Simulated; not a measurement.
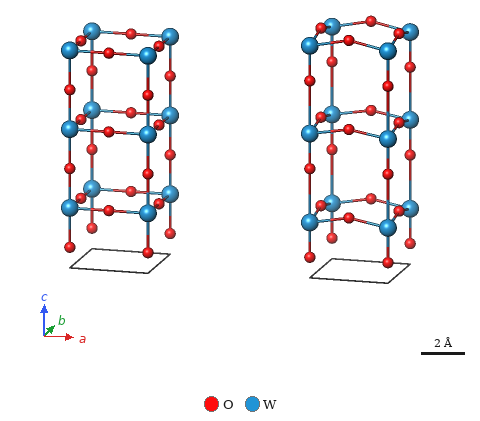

Two geometries of a slab of composition WO$_{3}$ (cut from the Pm-3m phase), drawn at one scale. One is the start of a relaxation, the other its converged end. Style: ball-and-stick. Shown: the cell of the calculation, outlined in the plane, without the vacuum, slightly off an axis.

Level of theory: DFT PBE, scalar-relativistic, plane waves, PAW. Settings: plane-wave cutoff 420 eV; k-point mesh 7 × 7 × 1; occupations gaussian; smearing width 0.05 eV; no spin polarisation; dipole correction; atoms relaxed in a fixed cell; force threshold 0.02 eV/Å; at most 60 steps.

Which of the two is the end point?

The right one is the relaxed one. Case: (1 0 0) slab, atoms relaxed. The slab is the (1 0 0) face of WO3. The energy falls by 3.419 eV per cell of the calculation in 9 accepted moves (10 points after the start). The largest force component goes from 6 to 0.0089 eV/Å. The line search rejected the trial step at point 2 of the run, counted from 0. A W atom moves most relative to the layer's centre: 0.71 Å along the normal (−c). By element the largest moves are W 0.71 Å, O 0.62 Å. The cell doesn't change. Among the contacts that change: O–W 1.913 → 2.612 Å, O–W 1.913 → 2.560 Å, O–W 1.913 → 1.690 Å, O–W 1.913 → 1.953 Å. Bond angles that change, for instance: O–W–O 180.0° → 156.7°, W–O–W 180.0° → 156.7°, O–W–O 180.0° → 159.2°. Cost: 6.2 min on 1 thread of Intel(R) Xeon(R) Platinum 8375C CPU @ 2.90GHz (Ice Lake), with other jobs on the host, peak memory 0.63 GiB.
